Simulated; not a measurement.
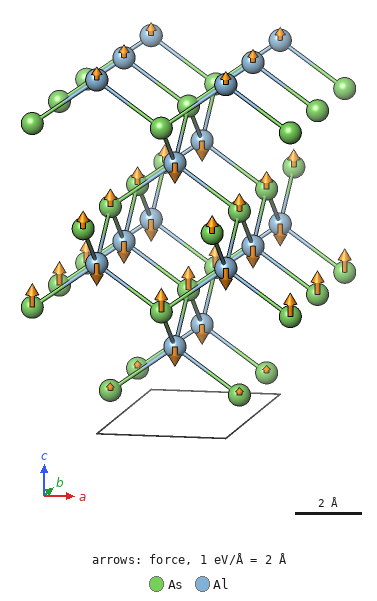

Starting geometry of a slab of composition AlAs (cut from the F-43m phase) with the computed forces as orange arrows. A ball-and-stick model of the 1 × 2 repeat of the cell, outlined in the plane, without the vacuum, seen slightly off an axis.

Case: (1 0 0) slab, atoms relaxed. The slab is the (1 0 0) face of AlAs.

The calculation used DFT PBEsol, scalar-relativistic, plane waves, PAW. Settings: plane-wave cutoff 420 eV; k-point mesh 7 × 7 × 1; occupations gaussian; smearing width 0.05 eV; no spin polarisation; dipole correction; atoms relaxed in a fixed cell; force threshold 0.02 eV/Å; at most 60 steps.

Question: Is this structure relaxed? If not, where do the atoms go?

Answer: It isn't relaxed: the largest force vector, on an As atom, is 0.38 eV/Å. The final displacements follow the starting forces only in part (cosine between the two patterns 0.76). The atom that moves furthest relative to the layer's centre is an Al atom (0.053 Å along the normal (+c)). By element the largest moves are Al 0.053 Å, As 0.016 Å. The cell stays as it was. Among the contacts that change: Al–As 2.457 → 2.434 Å, Al–As 2.457 → 2.479 Å. After 2 accepted moves (3 points after the start) the energy has fallen by 22.3 meV per cell of the calculation. The largest force component goes from 0.38 to 0.012 eV/Å. 1 step only repeated the SCF at the same geometry.

Run time: the PBEsol relaxation behind this (8 atoms in its input) took 4.5 min on one thread of Intel Xeon at 2.5 GHz (Skylake/Cascade Lake), with a peak memory of 0.63 GiB. The command was `dft run input.yaml --threads 1 --pin off --max-ram 2560MiB --backend cpu --events-out ev --progress --plain --runs-dir out`. The host was shared, and the program was a development build.
